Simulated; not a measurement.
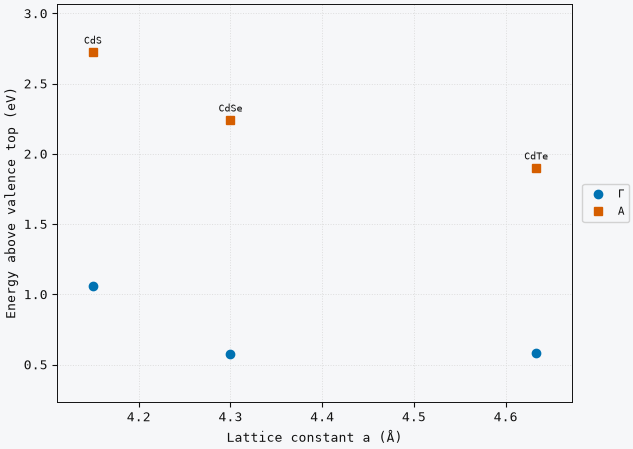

Lowest conduction level at each named k point, counted from the valence-band top at Γ, for three wurtzite crystals against the lattice constant, each in its database cell. All by the program with PBEsol, without spin-orbit coupling, no moments; potentials: built-in PAW.

How does the value at Γ change from S to Te?

Answer. CdS 1.06, CdSe 0.58 and CdTe 0.58 eV: it falls by 0.47 eV overall, and CdSe and CdTe lie too close to rank.

With the valence top at Γ, which of these have their lowest conduction level there too?

Answer. CdS, CdSe and CdTe (direct among these points).

```csv
compound,a (Å),k mesh,Γ (eV),A (eV)
CdS,4.150,7×7×4,1.06,2.73
CdSe,4.300,7×7×4,0.58,2.24
CdTe,4.633,7×7×4,0.58,1.90
```

The PAW data sets were made with another functional. LDA, GGA and most meta-GGA functionals understate gaps. Spin-orbit coupling is left out, which matters for Te and Se. The usual form of CdTe is zincblende. The cells are as the databases list them, so they lie at different pressures for this functional.

Wall times with 4 atoms in the input: PBEsol single point (2 runs), 9.9 to 11 s each on 1 to 2 threads; PBEsol band structure, 24 s on 2 threads. They ran on Intel Xeon at 2.3 GHz or Intel Xeon at 2.5 GHz (Skylake/Cascade Lake). The times give a sense of scale, and aren't a controlled comparison. The hosts were shared, and the program was a development build.
